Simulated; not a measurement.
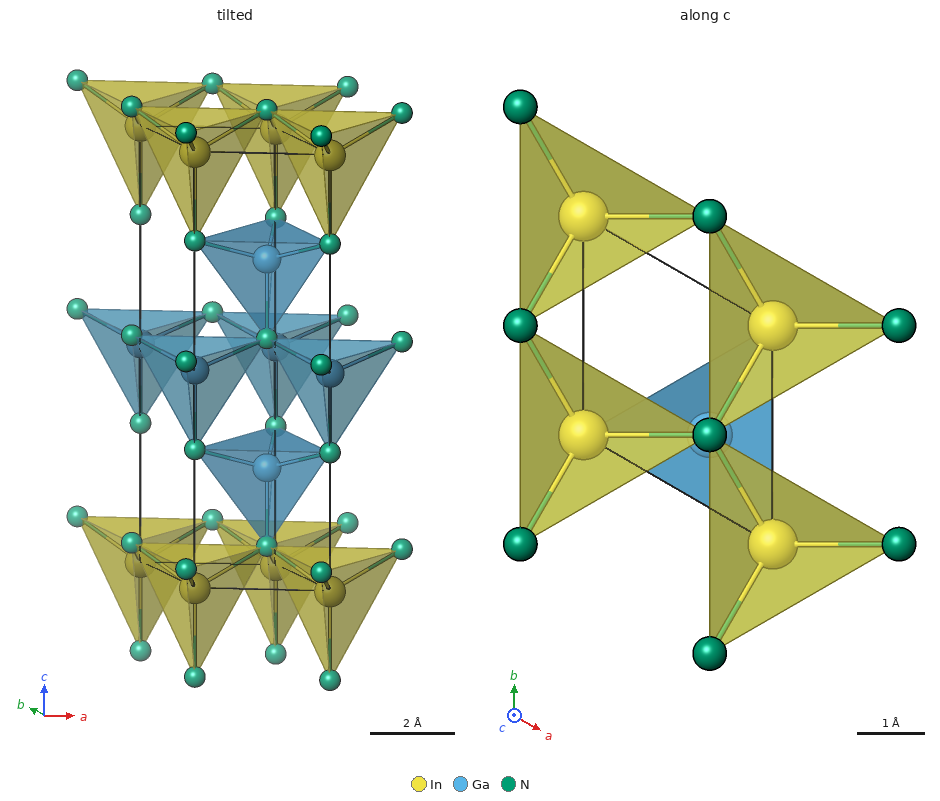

We look at a polyhedral model of the crystal slightly off an axis and along the c axis. The edges of the conventional unit cell are marked. A few atoms beyond the faces are included.

InGa3N4, space group P3m1 (No. 156), a = 3.267 Å, b = 3.267 Å, c = 10.718 Å, α = 90.00°, β = 90.00°, γ = 120.00°. It goes back to a structure listed in the Materials Project. Earlier steps of the study may have refined or changed the cell and positions. The program was used for an electronic-structure calculation on it.

This one geometry was computed with an electronic-structure code (DFT, plane waves, PAW) at five levels of theory: PBE, r2SCAN, HSE06, PBE0 and PBE with spin-orbit coupling. It was relaxed beforehand with r2SCAN.

Which level gives the highest pressure at this volume, and what does that say about its equilibrium volume?

Answer. Highest: PBE (5.5 GPa) and PBE with spin-orbit coupling (5.4 GPa), which points to the largest equilibrium volume. Lowest, with the smallest volume: HSE06 (-0.5 GPa) and PBE0 (-0.7 GPa). Levels within 0.5 GPa of each other can't be told apart.

How does the band gap change with the level of theory?

Answer. PBE with spin-orbit coupling: a gap of 0.73 eV, direct; PBE: a gap of 0.74 eV, direct; r2SCAN: a gap of 1.07 eV, direct; HSE06: a gap of 1.86 eV, direct; PBE0: a gap of 2.54 eV, direct.

Collect the results in a table.

Answer.
| level | cutoff (eV) | k-mesh of the run's cell | gap (eV) | pressure (GPa) |
| --- | --- | --- | --- | --- |
| PBE | 420 | 12×12×4 | 0.74 | 5.5 |
| r2SCAN | 500 | 12×12×4 | 1.07 | 0.0 |
| HSE06 | 420 | 6×6×2 | 1.86 | -0.5 |
| PBE0 | 420 | 6×6×2 | 2.54 | -0.7 |
| PBE with spin-orbit coupling | 420 | 12×12×4 | 0.73 | 5.4 |

Gaps are taken on the k-mesh, the band path or extra points of each run.

Run times: 5 timed runs behind this (inputs of 8 atoms) took 30 s to 5.1 min of wall time each (median 1.8 min), on 4 threads of Intel Xeon at 2.5 GHz (Skylake/Cascade Lake). Of these: PBE band structure, 30 s; r2SCAN single point, 42 s; PBE0 single point, 5 min; HSE06 single point, 5.1 min. Launch command: `dft run input.yaml --threads 4 --pin off --max-ram 5529MiB --backend cpu --events-out ev --progress --plain --runs-dir out`. The times give a sense of scale, and aren't a controlled comparison. The hosts were shared, and the program was a development build.
